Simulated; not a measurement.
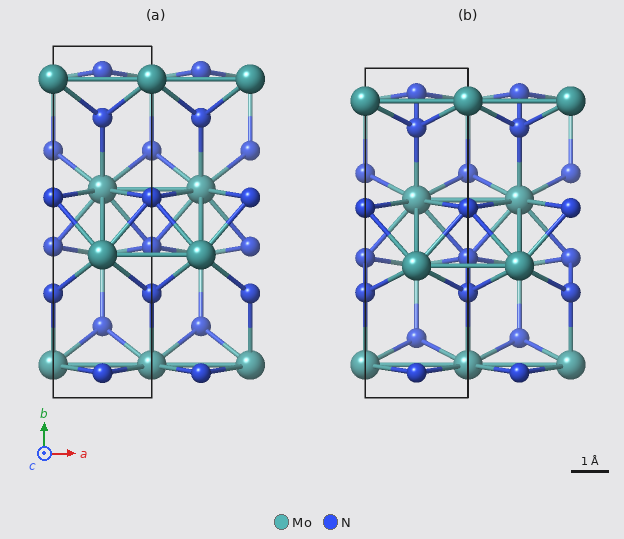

The structure of solid MoN₂ (a generated structure, set up in Cmc2_1) (coarse preliminary run) before (left) and after (right) a relaxation, at one scale.

A ball-and-stick model of the conventional cell (2 times the calculation's cell), repeated 2 × 1 × 1 with one cell outlined, seen along the c axis. Lengths and directions refer to the drawn axes.

Case: P → N on all its sites, cell and atoms relaxed.

Theory: DFT PBEsol, scalar-relativistic, plane waves, PAW. Settings: plane-wave cutoff 420 eV; k-point mesh 8 × 8 × 6; occupations gaussian; smearing width 0.1 eV; no spin polarisation; cell and atoms relaxed; force threshold 0.05 eV/Å; at most 60 steps.

### Summarise the run.

The largest moves relative to the cell, 0.25 Å, are those of N atoms. By element the largest moves are N 0.25 Å, Mo 0.07 Å. Cell: a 2.711 → 2.828 Å (+4.3 %), b 9.666 → 9.066 Å (−6.2 %), c 4.298 → 4.135 Å (−3.8 %). Volume −5.9 %. Among the contacts that change: N–N 1.877 → 1.408 Å, Mo–Mo 2.711 → 2.828 Å, Mo–N 2.142 → 2.202 Å, Mo–N 2.147 → 2.089 Å. New near contacts form: N–N (1.88 → 1.41 Å). Among the angles between lasting bonds that change: Mo–N–Mo 133.8° → 122.1°, Mo–N–Mo 78.1° → 82.8°, Mo–N–Mo 81.8° → 78.0°. The space group stays Cmc2_1 (No. 36). After 6 accepted moves (7 points after the start) the energy has fallen by 417 meV per atom. Largest force component: 2.2 eV/Å at the start, 0.013 eV/Å at the end. Pressure: −13.73 GPa at the start and −0.11 GPa at the end. At 1 point the geometry stayed and the basis and grid were re-selected for the new cell (energy shift of 0.4 meV per atom at most each time). Cost: 2.6 min on 1 thread of Arm Neoverse V1 (shared host), peak memory 0.43 GiB.
